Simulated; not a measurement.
System: Ta, space group P6_322 (No. 182).

The given structure:
```
CELL_PARAMETERS angstrom
4.97045 0.00000 0.00000
-2.48523 4.30454 0.00000
0.00000 0.00000 8.36837
ATOMIC_POSITIONS crystal
Ta 0.00000 0.32317 0.00000
Ta 0.32317 0.00000 0.00000
Ta 0.67683 0.67683 0.00000
Ta 0.00000 0.67683 0.50000
Ta 0.67683 0.00000 0.50000
Ta 0.32317 0.32317 0.50000
Ta 0.66667 0.33333 0.75000
Ta 0.33333 0.66667 0.25000
```

Method: one atom of a crystal moved along a line, all else fixed, by plane-wave density functional theory with PAW datasets, free energies less that of the undisturbed cell; scalar-relativistic. Level: PBEsol, no spin polarisation.

wave cutoff 420 eV; k mesh 12×12×6; occupations Gaussian; smearing width 0.15 eV; k shift (0, 0, 0) (mesh steps); start relaxed; moved atom 1; direction (0.7071, −0.7071, 0) (Cartesian unit vector).

Predict the energy change and force along the direction (sum over moved atoms) against displacement. The displacement takes the values −0.100, −0.050, 0.000, 0.025, 0.075 Å.

The energy rises on both sides of the starting structure, which is therefore the lowest of these points. The energy change is 0.0521 eV/cell at displacement −0.100 Å and 0.0295 eV/cell at 0.075 Å; the lowest computed point is at displacement 0.000 Å (0.0000 eV/cell). The force along the direction (sum over moved atoms) falls from 1.05 eV/Å at displacement −0.100 Å to −0.78 eV/Å at 0.075 Å, and changes sign near 0.000 Å.

```
displacement (Å)  energy change (eV/cell)  force along the direction (sum over moved atoms) (eV/Å)
          -0.100                   0.0521                                                     1.05
          -0.050                   0.0129                                                     0.52
           0.000                   0.0000                                                     0.00
           0.025                   0.0034                                                    -0.26
           0.075                   0.0295                                                    -0.78
```

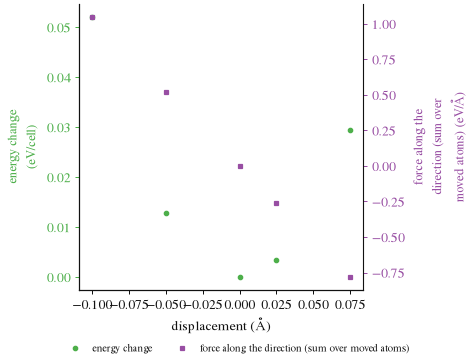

Cost: 5 of the runs behind this (PBEsol single point; inputs of 8 atoms) needed 21 to 88 s of wall time each (median 60 s), on 2 threads of AMD EPYC 9R45 (Zen 5) or Intel Xeon 6975P-C (Granite Rapids). Launch command: `dft run input.yaml --threads 2 --pin off --max-ram 5120MiB --backend cpu --events-out ev --progress --plain --runs-dir out`. The hosts were shared, so the times are rough. The program was a development build.
